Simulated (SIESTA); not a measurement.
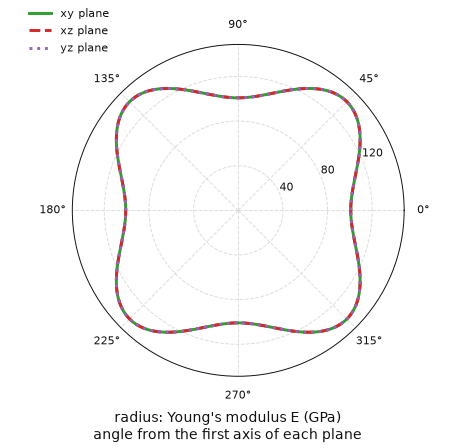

The picture above shows the Young's modulus as a function of direction in the xy, xz and yz planes.

Calculation (SIESTA 5.4.2): DFT in numerical atomic orbitals with pseudopotentials, no spin polarisation; elastic constants in Voigt order on the axes of the given cell. Level: PBEsol.

**For which of these solids was it computed?**
A. GaP, F-43m (No. 216), 20.3 Å³/atom
B. C, Fd-3m (No. 227), 5.7 Å³/atom
C. BAs, F-43m (No. 216), 14.0 Å³/atom

A, GaP: E along x, y, z: 101, 101, 101 GPa. The others give: BAs, E along x, y, z: 220, 220, 220 GPa; C, E along x, y, z: 999, 999, 999 GPa.

Time and hardware: 3 timed runs behind this (PBEsol elastic-constant; inputs of 2 atoms) took 15 to 26 min of wall time each, on one thread of Arm Neoverse V2. The hosts were shared with other jobs.
